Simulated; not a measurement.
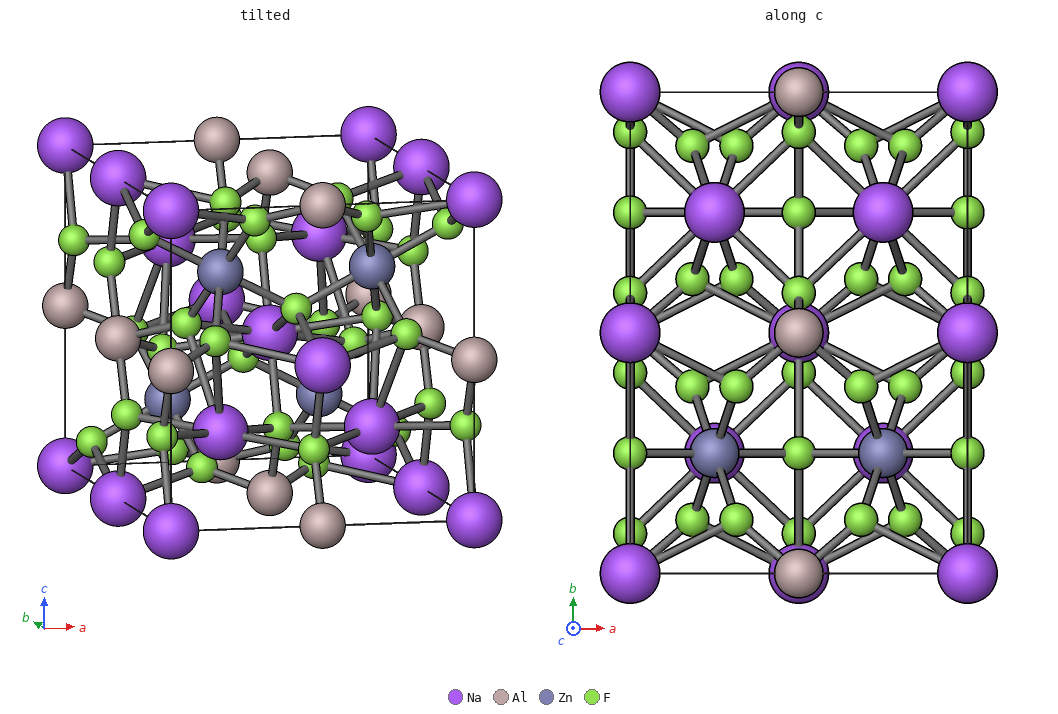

This ball-and-stick model is shown slightly off an axis and along the c axis. The wireframe shows the conventional unit cell.

What is this?

- The solid is Na2AlZnF7.
- Its lattice is body-centred orthorhombic, its space group Imma (No. 74).
- Cell content: 8 Na, 4 Al, 4 Zn, 28 F, that is 4 formula units.
- Each Na has eight F. The Al atoms are each bonded to six F in an octahedral arrangement. Zn is linked to six F in a distorted octahedral arrangement. F takes three kinds of site: 16j with two Na, one Al and one Zn; 8h with three Na and one Al in a distorted tetrahedral arrangement; 4e with two Na and two Zn.
- The bonds build a three-dimensional framework.

Its origin is a structure listed in the Materials Project. Earlier steps of the study may have refined or changed the cell and positions. The program was used for an electronic-structure calculation on it.

Timing: the run behind this (22 atoms in its input) needed 63 s (wall time) on one thread of Intel Xeon Platinum 8488C (Sapphire Rapids). The host was shared, and the program was a development build.
